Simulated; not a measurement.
Al2O3

Input

```
crystal:
  lattice:
    - [3.0218550261, -0.0013115063, -0.0080609397]
    - [-1.5120633108, 2.5926808893, 0.0119696037]
    - [-0.021504733, 0.0244563066, 7.871628095]
  atoms:
    - { symbol: Al, position: [0.000613348, -0.0025874941, 0.2893498404] }
    - { symbol: Al, position: [-0.0005468804, 0.0048252477, 0.7100144367] }
    - { symbol: O, position: [0.3325513393, 0.6682208127, 0.2162767365] }
    - { symbol: O, position: [0.6687744717, 0.3326583559, 0.7819186125] }
    - { symbol: O, position: [-0.0013922785, -0.0031169221, 0.5024403739] }
basis:
  ecutwfc: 420
kpoints:
  mp_grid: { grid: [12, 12, 4] }
hamiltonian:
  xc: pbesol
scf:
  occupations: { method: gaussian, width: 0.05 }
output:
  forces: true
  stress: true
  eigenvalues: true
  write_density: true
  write_potential: true
  elf: true
  volumetric_format: npy
relax:
  adjacent_minimum: "off"
  f_tol: 0.01
  max_steps: 80
  cell: { stress_tol: 0.1 }
```

Run with:

```sh
dft run input.yaml --threads 1 --pin off --max-ram 2560MiB --backend cpu --events-out ev --progress --plain --runs-dir out
```

Below, planes, directions and counts refer to the standardised cell (a = 5.18 Å, b = 2.99 Å, c = 7.95 Å, α = 89.90°, β = 90.47°, γ = 89.98°).

The fields are those of the relaxed geometry.

Space group P1; a cell that goes back to a database of computed crystals (as listed there, or changed since), not necessarily the ambient phase.

The calculation used an electronic-structure code, DFT PBEsol, scalar-relativistic, plane waves, PAW.

What can the converged valence pseudo-density and electron localisation function tell about the bonding?

Answer. Al–O (1.67 Å): ρ at the midpoint is about 0.92 e/Å³; the ELF peaks at about 0.85 in the valence shell of O, 0.6 Å from its nucleus, and is about 0.80 at the midpoint.

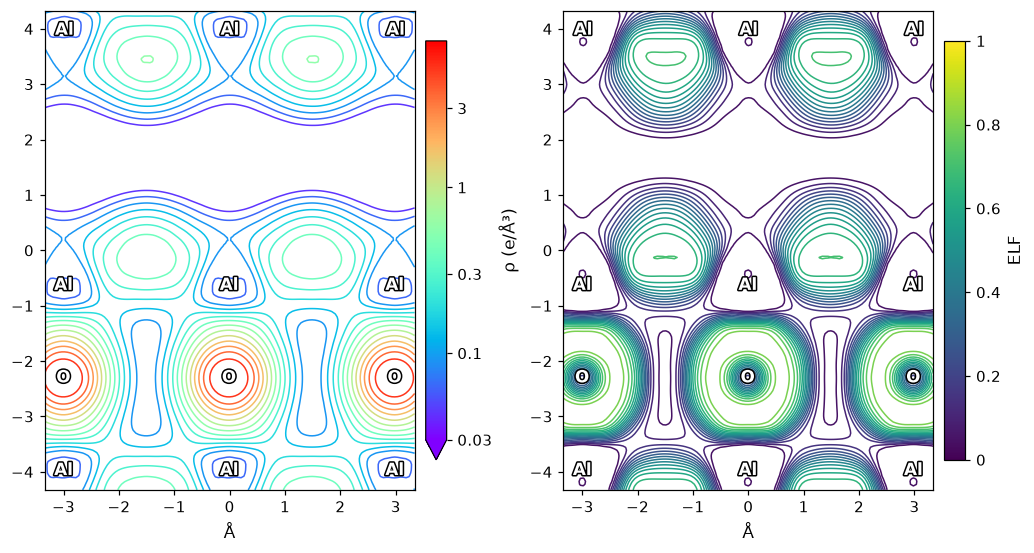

Computed valence pseudo-density and electron localisation function on the (100) plane of the standardised cell, in this order. Atoms just off the plane (O, 0.9 Å away) can leave unmarked features too.

Core electrons are frozen (PAW), and the valence fields are smoothed inside the atomic spheres.

Cost: the PBEsol cell relaxation behind this (5 atoms in its input) needed 4 min of wall time on one thread of Arm Neoverse V2, with a peak memory of 0.6 GiB. The host was shared, so the time is rough. The program was a development build.
